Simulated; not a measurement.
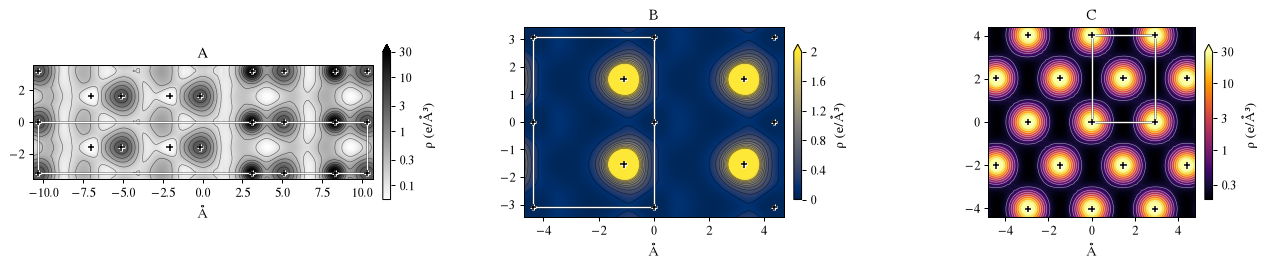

The valence charge density (pseudo) of 3 systems, each on a plane through atoms (crosses mark nuclei in the plane).

All numbers below come from DFT PBE, scalar-relativistic, plane waves, PAW.

System 1: Cu, the (011̄) plane of the conventional cell. Space group I4/mmm; a cell that goes back to a database of computed crystals (as listed there, or changed since), not necessarily the ambient phase; computed without spin polarisation.

```yaml
crystal:
  lattice:
    - [2.95106, 0.00000, 0.00000]
    - [0.00000, 2.95106, 0.00000]
    - [0.00000, 0.00000, 2.75911]
  atoms:
    - { symbol: Cu, position: [0.00000, 0.00000, 0.00000] }
    - { symbol: Cu, position: [0.50000, 0.50000, 0.50000] }
```

System 2: AlN, the (011) plane of the conventional cell. Space group F-43m; a cell that goes back to a database of computed crystals (as listed there, or changed since), not necessarily the ambient phase; computed pressure about 5 GPa in this cell.

```cif
data_structure
_symmetry_space_group_name_H-M 'P 1'
_symmetry_Int_Tables_number 1
_cell_length_a 4.3680
_cell_length_b 4.3680
_cell_length_c 4.3680
_cell_angle_alpha 90.000
_cell_angle_beta 90.000
_cell_angle_gamma 90.000
_cell_volume 83.34
loop_
_atom_site_label
_atom_site_type_symbol
_atom_site_fract_x
_atom_site_fract_y
_atom_site_fract_z
_atom_site_occupancy
Al1 Al 0.50000 0.50000 0.00000 1
Al2 Al 0.00000 0.50000 0.50000 1
Al3 Al 0.00000 0.00000 0.00000 1
Al4 Al 0.50000 0.00000 0.50000 1
N1 N 0.75000 0.75000 0.25000 1
N2 N 0.25000 0.75000 0.75000 1
N3 N 0.25000 0.25000 0.25000 1
N4 N 0.75000 0.25000 0.75000 1
```

System 3: AlGaN₂ (interface cell), the (11̄0) plane of the calculation cell. Computed pressure about −6 GPa in this cell.

```cif
data_structure
_symmetry_space_group_name_H-M 'P 1'
_symmetry_Int_Tables_number 1
_cell_length_a 3.2184
_cell_length_b 3.2184
_cell_length_c 20.6489
_cell_angle_alpha 90.000
_cell_angle_beta 90.000
_cell_angle_gamma 120.000
_cell_volume 185.23
loop_
_atom_site_label
_atom_site_type_symbol
_atom_site_fract_x
_atom_site_fract_y
_atom_site_fract_z
_atom_site_occupancy
N1 N 0.63925 0.36075 0.02992 1
Ga1 Ga 0.31500 0.68500 0.06463 1
N2 N 0.31973 0.68027 0.16109 1
Ga2 Ga 0.65448 0.34552 0.19118 1
N3 N 0.66691 0.33309 0.28772 1
Ga3 Ga 0.33457 0.66543 0.31808 1
N4 N 0.33849 0.66151 0.41480 1
Ga4 Ga 0.66625 0.33375 0.44671 1
N5 N 0.16048 0.83952 0.54641 1
Al1 Al 0.83379 0.16621 0.57493 1
N6 N 0.83738 0.16262 0.66762 1
Al2 Al 0.17217 0.82783 0.69424 1
N7 N 0.18103 0.81897 0.78701 1
Al3 Al 0.84871 0.15129 0.81397 1
N8 N 0.85291 0.14709 0.90684 1
Al4 Al 0.17883 0.82117 0.93504 1
```

Q: Match each panel to its system.

A: Panel A is system 3, AlGaN₂: the plane holds Ga, N and Al. Al–N (1.91 Å): the density is about 0.66 e/Å³ at the midpoint. Panel B is system 2, AlN: the plane holds Al and N. Al–N (1.89 Å): ρ is about 0.68 e/Å³ halfway. Panel C is system 1, Cu: the plane holds Cu. Cu–Cu (2.50 Å): ρ at the midpoint is about 0.28 e/Å³.

Wall time of the runs: PBE single point (2 atoms), 1.6 s on one thread; PBE cell relaxation (2 runs), 39 to 54 s each on 1 to 4 threads. They ran on various AMD EPYC, Arm Neoverse and Intel Xeon processors. Launch command of the longest: `dft run input.yaml --threads 1 --pin off --max-ram 2560MiB --backend cpu --events-out ev --progress --plain --runs-dir out`. Each time covers all that its run computed. The hosts were shared with other jobs. The program was a development build.
